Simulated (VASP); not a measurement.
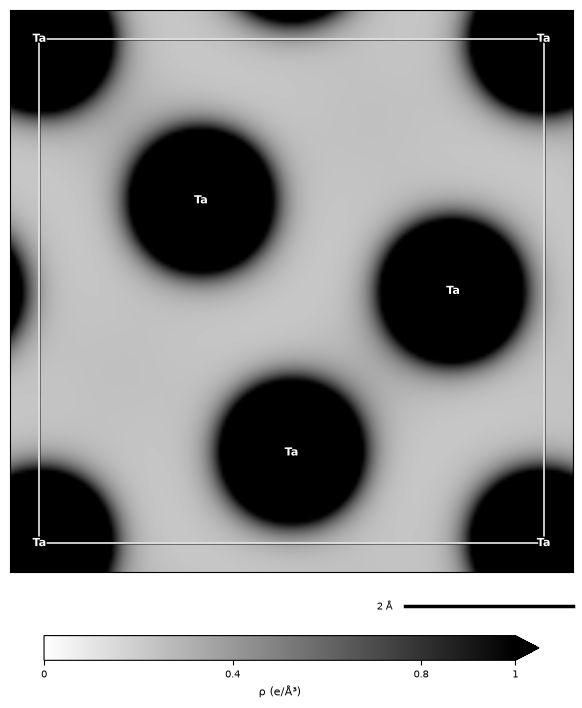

Figure. Ta2Be. Valence electron density on the (001) plane of the conventional cell.

Space group I4/mcm; a structure from a database of computed crystals, not necessarily the ambient phase; computed pressure about −8 GPa in this cell.

All numbers below come from VASP 6.6.1, Kohn-Sham DFT of a periodic cell, revPBE with D3(BJ), spin-orbit coupling, VASP PAW PBE potentials, recommended.

The density is the valence pseudo-density of a PAW calculation; it isn't the true density close to the nuclei.

Question: Read the bonding off the picture.

Answer: The plane passes through Ta nuclei.
Ta–Ta (2.73 Å): the density is about 0.33 e/Å³ at the midpoint.
Between the atoms the lowest density in this plane is 0.22 e/Å³.

The VASP run behind this (6 atoms in its input) needed 5.7 min of wall time on one MPI rank of AMD EPYC 7R43 (Zen 3). Command: `mpirun -np 1 vasp_ncl > vasp.out`. The host was shared with other jobs.
